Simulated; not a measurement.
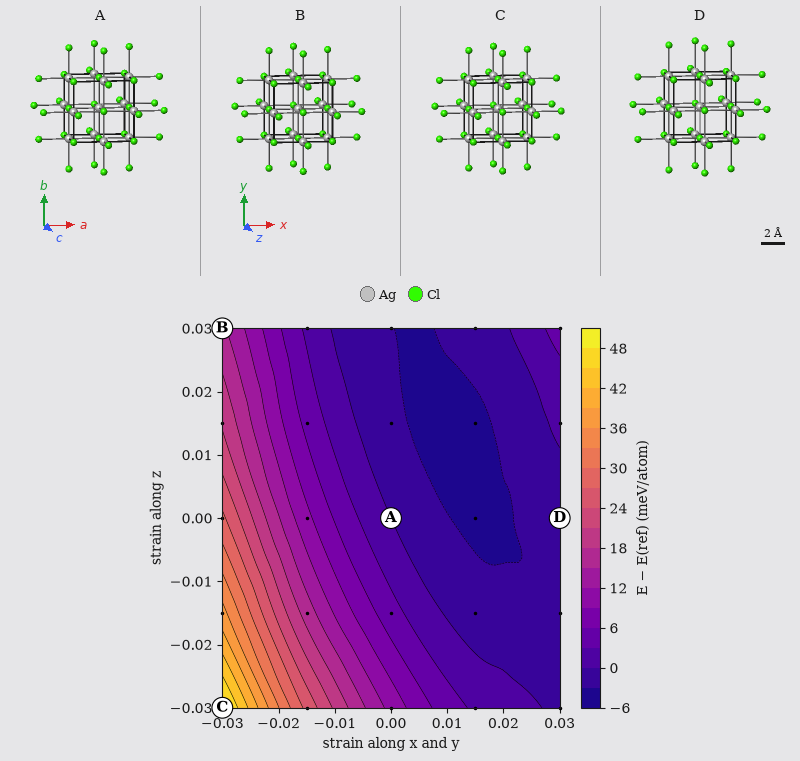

A crystal of AgCl (Fm-3m): the cell is strained equally along x and y and separately along z, with the atoms kept at their fractional coordinates. x, y and z are the Cartesian axes of the input. The map is interpolated between the computed points (dots). The lettered frames are marked on it. A ball-and-stick model of the conventional cell (4 times the calculation's cell), seen along the c axis, with a slight tilt. Lengths and directions refer to the drawn axes.

Method: DFT PBE, scalar-relativistic, plane waves, PAW. Settings: plane-wave cutoff 420 eV; k-point mesh 8 × 8 × 8; occupations gaussian; smearing width 0.05 eV; no spin polarisation. Energies (free energies at the smearing named) are counted from the cell as listed in its source, which wasn't relaxed.

Question: Where is the lowest point of the map, and what else does it tell?

Answer: In pairs of (strain along x and y; strain along z): the lowest computed points lie at (0.015, 0.000), (0.015, 0.015) (−3.4 meV/atom), the highest at (−0.030, −0.030) (49.4 meV/atom). The valley is tilted: raising the in-plane strain is made harder by raising the strain along z. Over the ranges scanned the energy rises more along the first axis, the in-plane strain. The pressure runs from −1.9 GPa at (0.030, 0.030) to 7.4 GPa at (−0.030, −0.030). The frames lie at A (0.000, 0.000): 0.0 meV/atom, B (−0.030, 0.030): 15.6 meV/atom, C (−0.030, −0.030): 49.4 meV/atom, D (0.030, 0.000): −1.7 meV/atom.

The computed points:

Rows: strain along x and y; columns: strain along z; values in meV/atom.

```tsv
	−0.030	−0.015	0.000	0.015	0.030
−0.030	49.4	37.1	27.7	20.6	15.6
−0.015	26.2	16.7	9.9	5.3	2.4
0.000	11.1	4.3	0.0	−2.3	−2.9
0.015	2.5	−1.6	−3.4	−3.4	−1.9
0.030	−0.6	−2.2	−1.7	0.6	4.1
```

Cost: 25 of the runs behind this (PBE single point; inputs of 2 atoms) took 1.1 to 2.8 s of wall time each (median 1.8 s), on one thread of Arm Neoverse N1 or Arm Neoverse V2. Launch command: `dft run input.yaml --threads 1 --pin off --max-ram 2560MiB --backend cpu --events-out ev --progress --plain --runs-dir out`. The hosts were shared, so the times are rough. The program was a development build.
